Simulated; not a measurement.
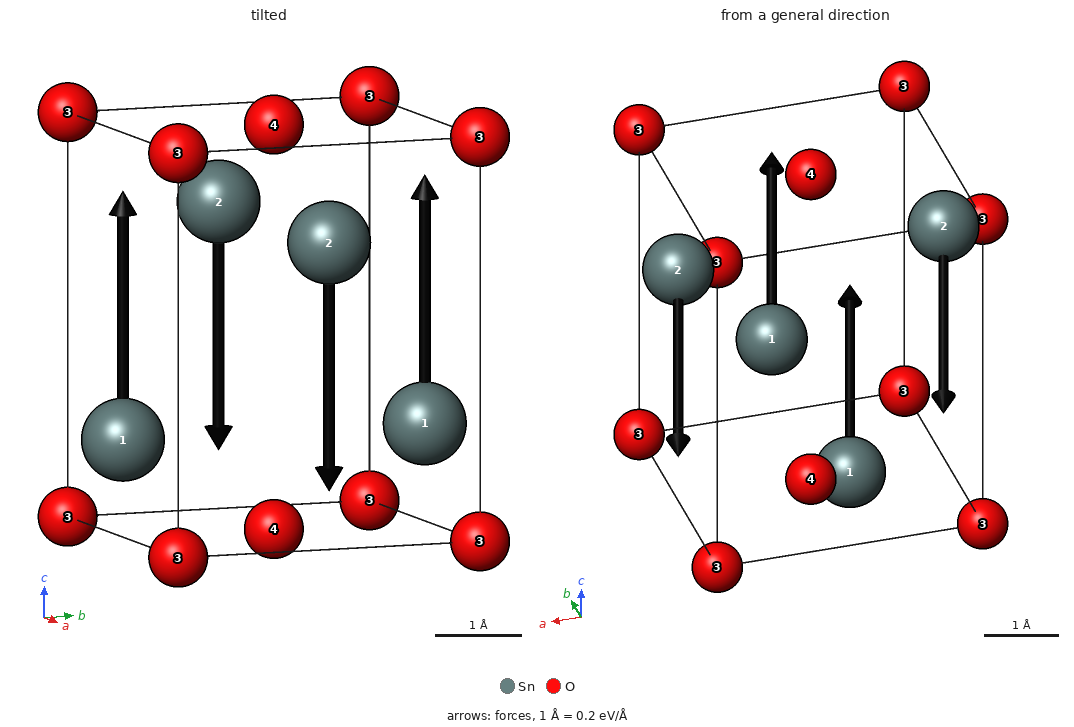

View slightly off an axis and from a general direction, drawn as a spheres-only model. Lines trace the edges of the simulation cell. The arrows are the computed forces on the atoms.

System: SnO. Results below were computed with an electronic-structure code, DFT, PBE, plane waves, PAW; the settings were a 420 eV plane-wave basis, 6×6×6 k-mesh, Fermi-Dirac smearing of 0.02 eV, no spin polarisation.

Q: Judging by the arrows, is the geometry relaxed?

A: No. The atoms still feel forces of up to about 0.49 eV/Å, far above a usual threshold of 0.01 to 0.03 eV/Å.

Q: Which atom feels the largest force?

A: Sn1 and Sn2, about 0.49 eV/Å.

Its origin is a structure based on an entry of the Crystallography Open Database. The cell was then strained or its atoms displaced on purpose. An electronic-structure calculation with the program was run on it.

Run time: the PBE single point behind this (4 atoms in its input) took 1.7 s on 4 threads of Arm Neoverse V1, with a peak memory of 0.39 GiB. The host was shared with other jobs. The program was a development build.
